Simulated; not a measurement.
CsV2O5 (charge −0.1): single-point calculation (part 2 of 2)

CsV2O5 (Cm, 8 atoms in the cell, total charge −0.1); DFT PBE+U, scalar-relativistic, plane waves, PAW, Ueff = 3.25 eV on V d, spin-polarised; cutoff 420 eV, 6×4×6 k-mesh, Gaussian smearing of 0.05 eV, collinear spins. The structure derives from a Materials Project entry.

Log, continued
```
SCF iter   1: F=—  HF=-14332.128173 eV  |F-HF|=—  |Δ(HF+E_count)|=         —  Δρ=1.75e-6 (↑1.75e-6 ↓1.29e-6)  dr2=1.70e-8  dr2_m=1.34e-9  M=1.100 μB ∫|m|=1.613 μB  ethr=2.61e-11  ⟨swp⟩=1.0  Hψ=28495  notcnv=0
preconditioner: auto → none  [metal: Δε(μ)=0.026 eV  Ē_g=10.639 eV  σ=0.050 eV  W_gap=0.28  n_scr=28 (ndim 8)  ℏωp=19.5 eV  f_vac=0.256  D(μ)=2.51/eV (n_scr^D=10)]
SCF iter   2: F=—  HF=-14332.128923 eV  |F-HF|=—  |Δ(HF+E_count)|=   7.49e-4  Δρ=1.42e-4 (↑1.33e-4 ↓1.42e-4)  dr2=1.00e-4  dr2_m=8.57e-6  M=1.100 μB ∫|m|=1.611 μB  ethr=1.54e-6  ⟨swp⟩=1.0  Hψ=23038  notcnv=0
SCF iter   3: F=—  HF=-14332.129018 eV  |F-HF|=—  |Δ(HF+E_count)|=   9.49e-5  Δρ=3.86e-5 (↑3.86e-5 ↓3.79e-5)  dr2=8.02e-6  dr2_m=1.79e-7  M=1.100 μB ∫|m|=1.610 μB  ethr=1.94e-7  ⟨swp⟩=1.0  Hψ=17368  notcnv=0
SCF iter   4: F=—  HF=-14332.129017 eV  |F-HF|=—  |Δ(HF+E_count)|=   4.63e-7  Δρ=5.84e-6 (↑5.84e-6 ↓4.94e-6)  dr2=1.33e-7  dr2_m=1.58e-8  M=1.100 μB ∫|m|=1.610 μB  ethr=1.46e-8  ⟨swp⟩=1.0  Hψ=13376  notcnv=0
SCF iter   5: F=-14332.129017 eV  HF=-14332.129017 eV  |F-HF|=3.80e-9  |Δ(HF+E_count)|=   7.97e-8  Δρ=1.20e-6 (↑1.20e-6 ↓1.04e-6)  dr2=5.02e-9  dr2_m=4.08e-10  M=1.100 μB ∫|m|=1.610 μB  ethr=1.54e-10  ⟨swp⟩=1.0  Hψ=17646  notcnv=0
SCF iter   6: F=-14332.129017 eV  HF=-14332.129017 eV  |F-HF|=3.77e-9  |Δ(HF+E_count)|=  2.36e-11  Δρ=1.20e-6 (↑1.20e-6 ↓1.04e-6)  dr2=5.00e-9  dr2_m=4.10e-10  M=1.100 μB ∫|m|=1.610 μB  ethr=7.71e-12  ⟨swp⟩=1.2  Hψ=22148  notcnv=0
SCF 2 converged in 6 iterations: F = -14332.129017 eV  dr2 = 5.00e-9
an SCF along what the orbitals of the run's state read of its open shells (or to have them read: on a GPU, or by another smearing), with 1 of the crystal's symmetry operations given up (76 k-points in place of 47), reached no lower state that the run goes on to. This is no proof of a minimum
SCF converged after 22 iterations
Magnetization: 1.1000 μB (33.1000 up, 32.0000 down)
Absolute magnetization: 1.6126 μB (∫|ρ↑−ρ↓|, with the PAW one-centre terms)
Spin contamination: 0.0294 ħ² per cell (⟨S²⟩ above its minimum at these occupations)
Per-site moments (μB) at R_I (Å): [(-0.00023798187226994655, 1.2690496553588673), (0.16622489779658553, 0.6791810335336574), (0.7034123667445275, 0.6817934135432773), (-0.03434142748126877, 0.7312454604027939), (-0.034341427481268706, 0.7312454604027938), (-0.026937306185520968, 0.6791810335336574), (-0.0844606335347061, 0.6817934135432773), (-0.028233280462786253, 0.7498562005140152)]
Free energy (F): -14332.128173 eV
Harris-Foulkes:  -14332.128173 eV  (|F-HF|=6.42e-9)
Internal energy: -14332.125041 eV  (E = F + TS)
E sigma→0 (E₀):  -14332.126607 eV
Entropy (-TS):   -0.003132 eV (-0.392 meV/atom)
Fermi energy:    4.764865 eV
--- Per-component energies (eV) ---
  E_band       = -877.381464
  E_kinetic    = 1680.651096
  E_local      = -7706.311801  (includes V_loc(G=0)·N_el)
  E_nonlocal   = 170.583688
  E_hartree    = 3242.096817
  E_xc         = -801.476121
  E_vxc        = -923.657767  (∫ρ·V_xc dr)
  E_hubbard    = 6.364757  (on-site DFT+U / exact-exchange correction)
  E_vhub       = 2.085589  (the Hubbard potential's part of the band-sum identity)
  E_paw        = -8076.315581  (= ΣΔE_a)
  E_vpaw       = -584.936504  (= ΣTr[D̂ρ^β])
  E_aug_tail   = 0.012588  (compensation charges beyond the density's cutoff)
  E_ewald      = -2847.730485
  E_smearing   = -0.003132  (= −TS)
  E_closure    = -0.000000  (closes the sum)
  E_deformation_potential = -1.041499  (in the stress; not in F)
  Σ components = -14332.128173   (vs F -14332.128173, Δ=0.00e0)
--- Forces (eV/Å), atoms counted from 1 ---
  atom   1  Cs    -0.05620207     0.00000000     0.00610174
  atom   2  V     -0.01717419    -0.00000000     0.45536008
  atom   3  V      0.06568819    -0.00000000     0.64299939
  atom   4  O      0.06685186     0.21251922     0.20211579
  atom   5  O      0.06685186    -0.21251922     0.20211579
  atom   6  O     -0.00353750    -0.00000000    -0.84698503
  atom   7  O     -0.04724129     0.00000000    -0.89637828
  atom   8  O     -0.07530720     0.00000000     0.23470825
  max |Σ_I F_I| component: 7.03e-5 eV/Å
--- Stress (GPa, compression-positive) ---
       -1.851025       0.000000      -0.206732
        0.000000      -1.716540       0.000000
       -0.206734       0.000000      -3.055516
  P = ⅓ Tr σ = -2.2077 GPa (-22.077 kbar)
--- Band table (eV; the first three rows and the last of 94) ---
  k-point 0 ↑: bands = ["-62.3442", "-61.9446", "-36.2697", "-36.2485", "-36.2156", "-35.9974", "-35.7852", "-35.7099", "-17.4224", "-14.7362", "-14.2683", "-14.1754", "-13.5799", "-13.3022", "-4.3126", "-4.2054", "-4.2030", "-1.6850", "-1.5604", "-1.5288", "-1.0847", "-0.9423", "-0.7106", "-0.6803", "-0.3987", "-0.0348", "0.2895", "0.8226", "0.9613", "1.0344", "1.1197", "1.4466", "3.3357", "5.0739", "5.3998", "5.5888", "5.6611", "5.8645", "5.9766", "6.3442", "7.7285", "7.8140"]
  k-point 1 ↑: bands = ["-62.3443", "-61.9446", "-36.2697", "-36.2486", "-36.2151", "-35.9975", "-35.7851", "-35.7104", "-17.4214", "-14.7091", "-14.3002", "-14.1761", "-13.5780", "-13.3020", "-4.3178", "-4.2054", "-4.2044", "-1.6954", "-1.5554", "-1.5429", "-1.2149", "-0.8869", "-0.7751", "-0.5692", "-0.2753", "-0.0158", "0.3242", "0.8059", "0.9096", "1.0605", "1.1029", "1.3838", "3.2128", "5.0242", "5.3553", "5.6261", "5.7669", "5.9217", "6.1862", "6.5385", "7.5258", "7.8152"]
  k-point 2 ↑: bands = ["-62.3443", "-61.9446", "-36.2697", "-36.2488", "-36.2139", "-35.9976", "-35.7850", "-35.7115", "-17.4196", "-14.6360", "-14.3828", "-14.1775", "-13.5743", "-13.3016", "-4.3283", "-4.2071", "-4.2049", "-1.7158", "-1.5610", "-1.5452", "-1.3645", "-0.8538", "-0.8521", "-0.4007", "-0.0388", "0.0586", "0.3607", "0.7642", "0.7716", "1.0924", "1.0950", "1.2717", "2.9847", "4.9596", "5.3170", "5.6526", "6.0260", "6.0492", "6.6000", "6.9153", "7.2222", "7.7488"]
  k-point 46 ↓: bands = ["-62.0844", "-60.9096", "-36.0910", "-35.9698", "-35.9107", "-35.4848", "-34.5553", "-34.4134", "-17.4152", "-14.6218", "-14.4040", "-14.2675", "-13.6170", "-13.4245", "-4.3722", "-4.2208", "-4.2118", "-1.7061", "-1.5398", "-1.3545", "-0.9407", "-0.7662", "-0.6590", "-0.1787", "0.0605", "0.2602", "0.4175", "0.6355", "0.9834", "1.0701", "1.1677", "1.2369", "5.2917", "5.7551", "5.9909", "6.4109", "6.5495", "7.2290", "7.3861", "7.4420", "7.6399", "8.0074"]
Occupation matrices written to [file]
--- Löwdin populations: 8 sites ---
  site symbol       q [e]    m [muB]
     0     Cs      8.1336     0.0004
     1      V     11.5872     0.2706
     2      V     11.5963     1.0753
     3      O      6.7490    -0.0432
     4      O      6.7490    -0.0432
     5      O      6.5881    -0.0371
     6      O      6.6266    -0.1156
     7      O      6.7895    -0.0298
  spilling = 0.004313 (of n_electrons = 65.100000)
--- Bader charges: 8 sites ---
  site symbol  charge [e]  shift [e]    m [muB]
     0     Cs      0.9130     0.0000     0.0008
     1      V      2.1841     0.0107     0.2397
     2      V      2.0451     0.0067     1.0068
     3      O     -1.1205     0.0029    -0.0083
     4      O     -1.1205     0.0029    -0.0083
     5      O     -0.9013     0.0047    -0.0316
     6      O     -0.9417     0.0046    -0.0929
     7      O     -1.1582     0.0023    -0.0062
  estimated error of the sums over rays = 3.7e-4 e
```

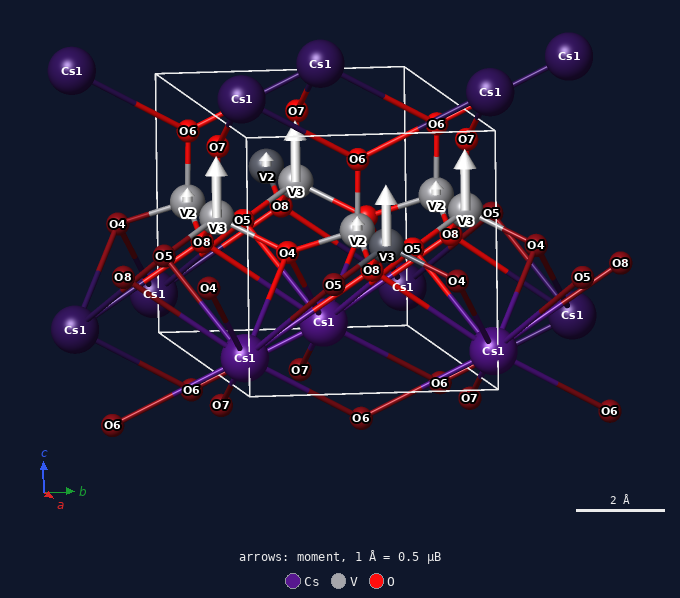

Fig. 1: Magnetic moments of the sites as white arrows (ball-and-stick view of the cell 2 times as large as that of the calculation, set on its symmetry axes, seen slightly off an axis; neighbours outside the cell are drawn fainter; atoms are numbered from 1 in the order of the input); small moments hardly show. The run is collinear, so the axis drawn is arbitrary. Site moments: V3 (0.70 μB); V2 (0.17 μB); O7 (−0.08 μB). They are counted near the atoms and needn't add up to the moment of the cell.

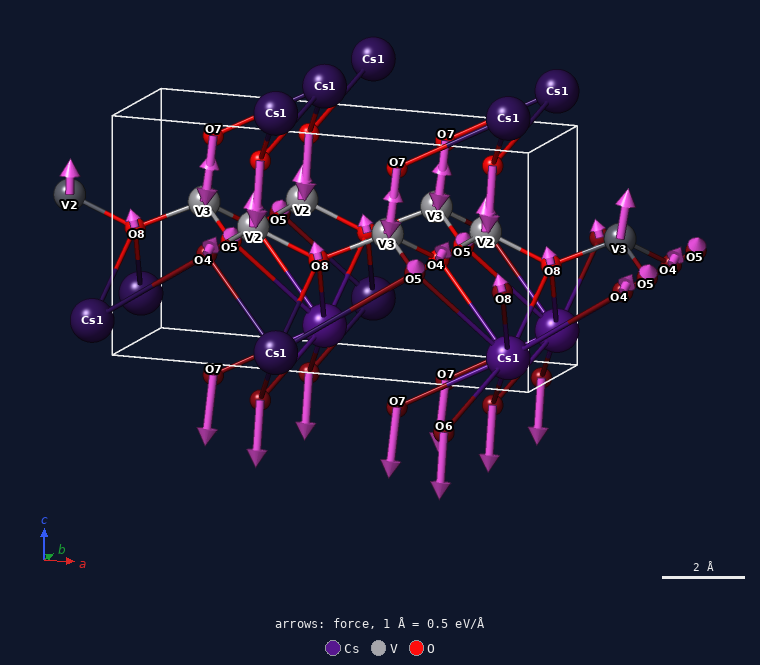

Fig. 2: Forces on the atoms as pink arrows (ball-and-stick view of the cell 2 times as large as that of the calculation, set on its symmetry axes, seen slightly off an axis; neighbours outside the cell are drawn fainter; atoms are numbered from 1 in the order of the input); the smallest are left out. The largest act on O7 (0.90 eV/Å); O6 (0.85 eV/Å); V3 (0.65 eV/Å); V2 (0.46 eV/Å), among others. The geometry is not a stationary point of this energy.

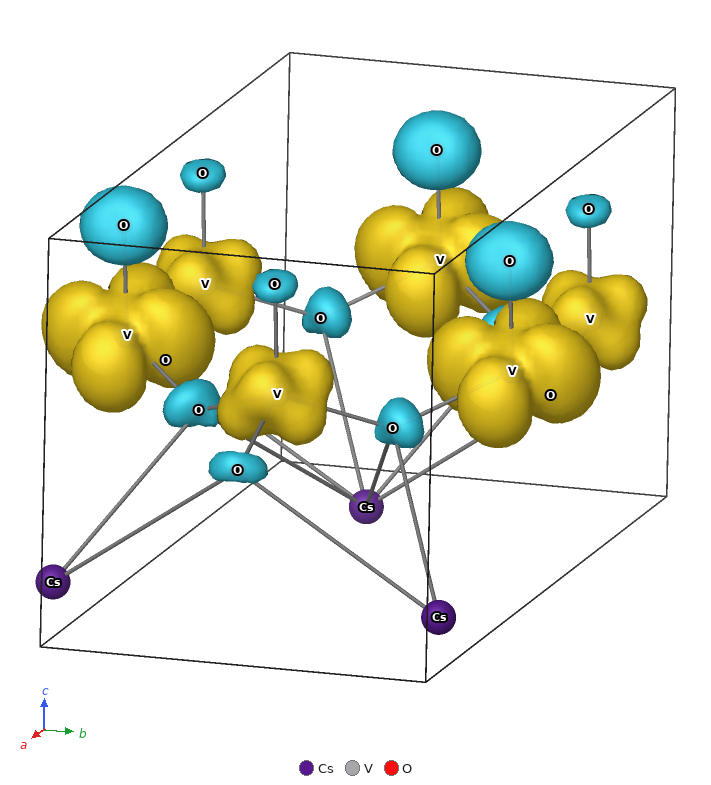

Fig. 3: Isosurfaces of the spin density (up minus down) at +0.04 (yellow) and −0.04 e/Å³ (cyan), seen slightly off an axis. Sticks mark near contacts. The outline is the cell set on symmetry axes. The cell of the calculation (8 atoms) carries 1.1 μB net. In a PAW calculation such maps are meaningful between the atoms, not at the nuclei.

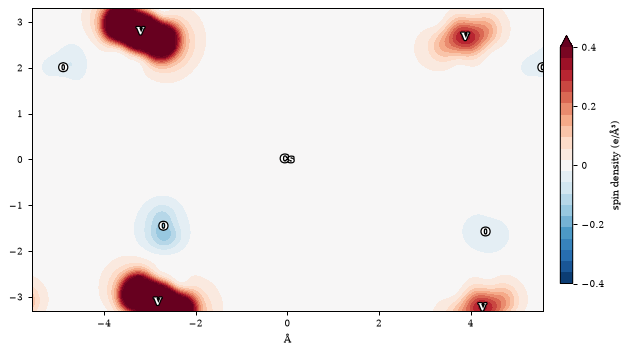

Fig. 4: Magnetisation density (up minus down) on the (010) plane of the conventional cell. The cell of the calculation (8 atoms) carries 1.1 μB net.

This output came from the following input.

Input file
```yaml
crystal:
  lattice:
    - [0.0, 5.7791111156, 0.0]
    - [-0.3758808922, 0.0, 5.904235431]
    - [5.2305580008, -2.8895555578, 0.0]
  atoms:
    - { symbol: Cs, position: [0.951481, 0.136965, 0.902962] }
    - { symbol: V, position: [0.338819, 0.588265, 0.677638], spin: 0.11 }
    - { symbol: V, position: [0.662024, 0.609066, 0.324048], spin: 0.67 }
    - { symbol: O, position: [0.004279, 0.489716, 0.512206], spin: -0.03 }
    - { symbol: O, position: [0.507927, 0.489716, 0.512206], spin: -0.03 }
    - { symbol: O, position: [0.355566, 0.866877, 0.711132], spin: -0.02 }
    - { symbol: O, position: [0.6841385, 0.888186, 0.368277], spin: -0.08 }
    - { symbol: O, position: [0.496103, 0.474113, 0.992206], spin: -0.02 }
magnetization:
  spin_polarized: true
total_charge: -0.1
basis:
  ecutwfc: 420
  fft_grid_basis: typed
kpoints:
  mp_grid: { grid: [6, 4, 6] }
hamiltonian:
  xc: pbe
  hubbard: { sites: [{ species: V, l: d, u_eff: 3.25 }] }
  pseudopotentials: { kind: paw }
scf:
  occupations: { method: gaussian, width: 0.05 }
output:
  forces: true
  stress: true
  eigenvalues: true
  bader: true
  write_density: true
  volumetric_format: npy
  populations: true
```

Launch command:
```bash
dft run input.yaml --threads 2 --pin off --max-ram 4096MiB --backend cpu --events-out ev --progress --plain --runs-dir out
```

Key numbers

| quantity | value |
| --- | --- |
| outcome | converged |
| space group (tolerance 0.01 Å) | Cm (8) |
| electrons treated | 65.100 |
| free energy | −14332.1282 eV |
| Fermi energy | 4.765 eV |
| gap on the k-point mesh | none (metallic) |
| net moment of the cell | 1.10 μB |
| integrated absolute moment | 1.61 μB |
| pressure | −2.21 GPa |
| largest force (length of the vector) | 0.898 eV/Å |
| hardware | 2 threads of Arm Neoverse N1, 98 GiB of memory available, shared host |
| wall time | 10 min (CPU time 20 min) |
| peak memory | 2.5 GiB |
